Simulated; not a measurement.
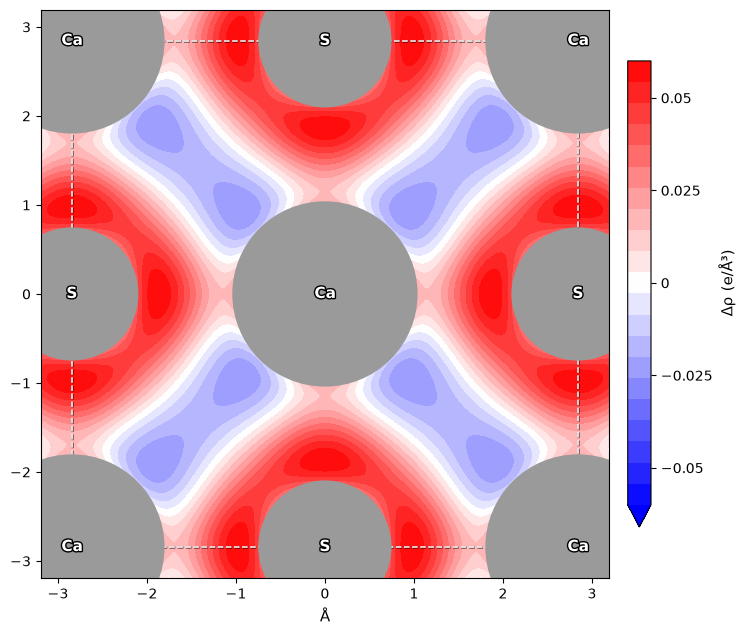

CaS. Bonding charge density, ρ(crystal) − Σ ρ(neutral atoms): a map on the (010) plane of the conventional cell, with grey discs over the atomic cores. Cores are masked to 1.0 Å (Ca) and 0.7 Å (S).

Space group Fm-3m.

The calculation used DFT PBE, scalar-relativistic, plane waves, PAW.

The plotted fields are those of the smooth pseudo-waves, so they aren't physical inside the PAW spheres.

Input file:

```
crystal:
  lattice:
    - [0.0, 2.843, 2.843]
    - [2.843, 0.0, 2.843]
    - [2.843, 2.843, 0.0]
  atoms:
    - { symbol: Ca, position: [0.0, 0.0, 0.0] }
    - { symbol: S, position: [0.5, 0.5, 0.5] }
basis:
  ecutwfc: 420
  fft_grid_basis: typed
kpoints:
  mp_grid: { grid: [10, 10, 10] }
hamiltonian:
  xc: pbe
  pseudopotentials: { kind: paw }
scf:
  occupations: { method: gaussian, width: 0.05 }
output:
  forces: true
  stress: true
  eigenvalues: true
  bader: true
  write_density: true
  volumetric_format: npy
  elf: true
```

Run with:

```sh
dft run input.yaml --threads 1 --pin off --max-ram 3072MiB --backend cpu --events-out ev --progress --plain --runs-dir out
```

The picture shows the conventional cell (a = 5.69 Å, b = 5.69 Å, c = 5.69 Å, α = 90.00°, β = 90.00°, γ = 90.00°).

Describe the bonding charge.

Ca–S (2.84 Å): Δρ is +0.03 e/Å³ at the midpoint.
Over the whole cell, outside the masked cores, the largest gain, 0.06 e/Å³, lies 1.0 Å from a sulfur nucleus, and the largest loss, 0.03 e/Å³, lies 1.3 Å from a calcium nucleus.
The rearranged charge, half the integral of |Δρ|, is about 0.23 e an atom.
Bader charges: Ca +1.47 and S −1.47 e.

Run time: the run behind this (2 atoms in its input) took 10 s on one thread of Arm Neoverse V1, with a peak memory of 0.3 GiB. The host was shared, so the time is rough. The program was a development build.
